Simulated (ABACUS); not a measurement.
# SnAs: 7 runs along one coordinate

System: SnAs (2 atoms in the cell).
Method: Kohn-Sham DFT of a periodic cell, PBE, PseudoDojo NC SR 0.4.1 PBE standard, no spin polarisation (ABACUS 3.10.1).

The 7 runs differ only in the geometry, by an even scaling of the cell at fixed fractional positions. The structure derives from an entry of the Crystallography Open Database.

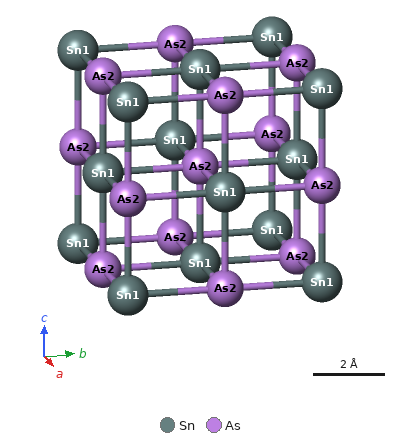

Figure 1. The structure of run 4 (ball-and-stick view of the cell 4 times as large as that of the calculation, set on its symmetry axes, seen slightly off an axis; atoms are numbered from 1 in the order of the input).

## Input file of run 4
```
INPUT_PARAMETERS
suffix              SnAs
calculation         scf
basis_type          pw
pseudo_dir          ./
symmetry            1
dft_functional      pbe
ecutwfc             84
pseudo_rcut         10
nspin               1
nbands              19
ks_solver           dav
smearing_method     fd
smearing_sigma      0.00367493
scf_thr             1e-08
scf_nmax            100
mixing_type         broyden
mixing_beta         0.7
cal_force           1
cal_stress          1
kpar                4
```

## File STRU of run 4
```
ATOMIC_SPECIES
Sn 118.7100 Sn.upf
As 74.9216 As.upf

LATTICE_CONSTANT
1.8897261246

LATTICE_VECTORS
0.0000000000 2.8405000000 2.8405000000
2.8405000000 0.0000000000 2.8405000000
2.8405000000 2.8405000000 0.0000000000

ATOMIC_POSITIONS
Direct

Sn
0.0
1
0.0000000000 0.0000000000 0.0000000000 1 1 1

As
0.0
1
0.5000000000 0.5000000000 0.5000000000 1 1 1
```

## File KPT of run 4
```
K_POINTS
0
Gamma
8 8 8 0 0 0
```

Command:
```bash
OMP_NUM_THREADS=1 mpirun -np 4 abacus > log
```

Lattice vectors (Å) and fractional positions of run 4:
```
   0.000000    2.840500    2.840500
   2.840500    0.000000    2.840500
   2.840500    2.840500    0.000000
Sn  0.000000  0.000000  0.000000
As  0.500000  0.500000  0.500000
```

Run 3 differs from it as follows:
```diff
-0.0000000000 2.8405000000 2.8405000000
-2.8405000000 0.0000000000 2.8405000000
-2.8405000000 2.8405000000 0.0000000000
+0.0000000000 2.8214356672 2.8214356672
+2.8214356672 0.0000000000 2.8214356672
+2.8214356672 2.8214356672 0.0000000000
```

## Results, with one run withheld

```csv
run,volume per atom (Å³),"free energy per atom, from the lowest run given (meV)",pressure (GPa)
1,21.543,90.17,10.95
2,22.002,62.08,8.71
3,22.460,?,?
4,22.918,23.24,4.97
5,23.377,11.27,3.38
6,23.835,3.66,1.92
7,24.294,0.00,0.60
```

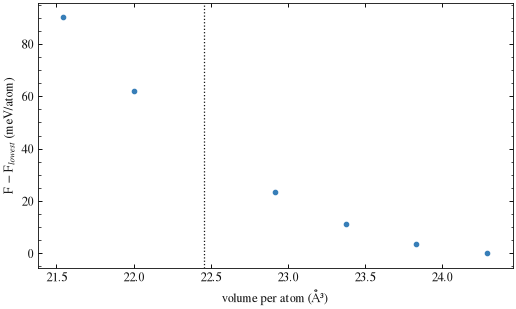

Figure 2. Free energy per atom of the runs given; the dotted line marks run 3.

Fit the runs given and predict run 3.

A cubic polynomial in V^(−2/3) (the Birch–Murnaghan form), fitted to the 6 runs given, misses them by at most 0.01 meV per atom. With x = V^(−2/3) − 0.12379 Å⁻², it reads F = 21.946 + 8402.2 x + 7.9382e+05 x² + 1.32e+06 x³ (meV per atom). At run 3 it gives 39.99 meV per atom, and the run itself gives 40.00. The slope of the fit gives a pressure −dF/dV of 6.76 GPa there, and the run prints 6.73 GPa. The fit has no minimum inside this range.

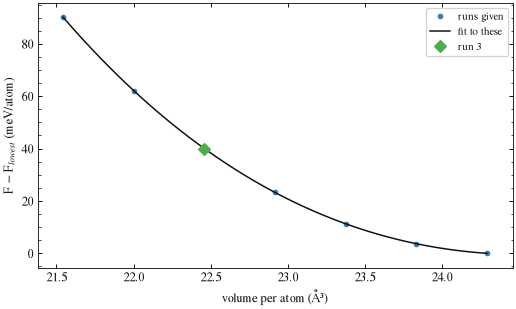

Figure 3. The fit and the withheld run.

## Some lines of the output (run 3)
```
[...]
                          Volume (Bohr^3) = 303.136
                             Volume (A^3) = 44.92
 E_Fermi        0.8867828802         12.0653000600
 E_Fermi        0.8848012255         12.0383382648
 E_Fermi        0.8853127914         12.0452984749
 E_Fermi        0.8857181654         12.0508138717
 E_Fermi        0.8858089075         12.0520484806
 E_Fermi        0.8858536757         12.0526575836
 E_KS(sigma->0) -369.7495012977      -5030.7000503071
 E_Fermi        0.8858480174         12.0525805985
 final etot is -5030.7046668 eV
 EFERMI = 12.052580599 eV
 TOTAL-PRESSURE: 67.304393 KBAR
 !FINAL_ETOT_IS -5030.7046667512377098 eV
```

Run times: 7 timed runs behind this (PBE equation of state; inputs of 2 atoms) took 4.8 to 5 s of wall time each (median 4.9 s), on 4 MPI ranks of AMD EPYC 9R45 (Zen 5). The hosts were shared with other jobs, which can slow a run.
